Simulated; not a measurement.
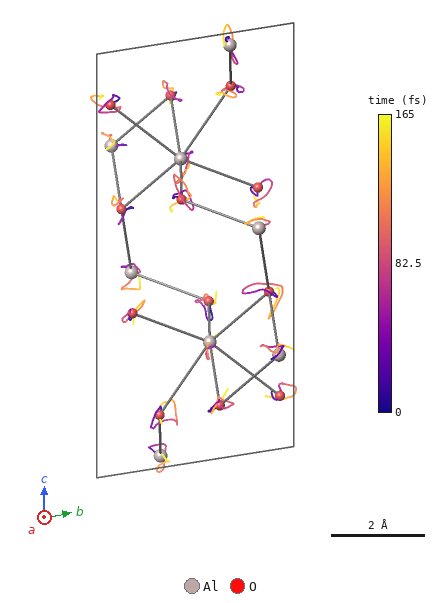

Molecular dynamics of a 20-atom cell of Al₂O₃ (set up in R-3c), 165 fs long. The cell was cut from the crystal with space group R-3c. Lines trace each atom's path, coloured by time; spheres stand at the starting positions. Seen along the a axis in the reduced simulation cell.

All numbers below come from an electronic-structure code, DFT PBE, scalar-relativistic, plane waves, PAW. Run with plane-wave cutoff 420 eV; k-point mesh 3 × 3 × 3; Fermi-Dirac smearing 0.3 eV; volume 1.15 times that of the reference cell; Langevin thermostat (NVT); set temperature 3500 K; time step 0.75 fs; friction 0.02 per fs.

> Describe the motion.

In the second half of the run the atoms are, in the root-mean-square, this far from where they began (common drift taken out): O 0.35 Å, Al 0.32 Å. That is small against the typical shortest distance between atoms in the first frame, about 1.9 Å: the atoms vibrate about their sites and the arrangement holds. The mean temperature in the second half is 3392 K (standard deviation 300 K). The potential energy in the second half lies on average 415 meV per atom above the first frame.

PAW datasets: the set soft_1.

The PBE dynamics run behind this (20 atoms in its input) took 24 min on 2 threads of Arm Neoverse V1, with a peak memory of 0.61 GiB. The command was `dft run input.yaml --threads 2 --pin off --max-ram 5120MiB --backend cpu --events-out ev --progress --plain --runs-dir out`. The host was shared with other jobs. The program was a development build.
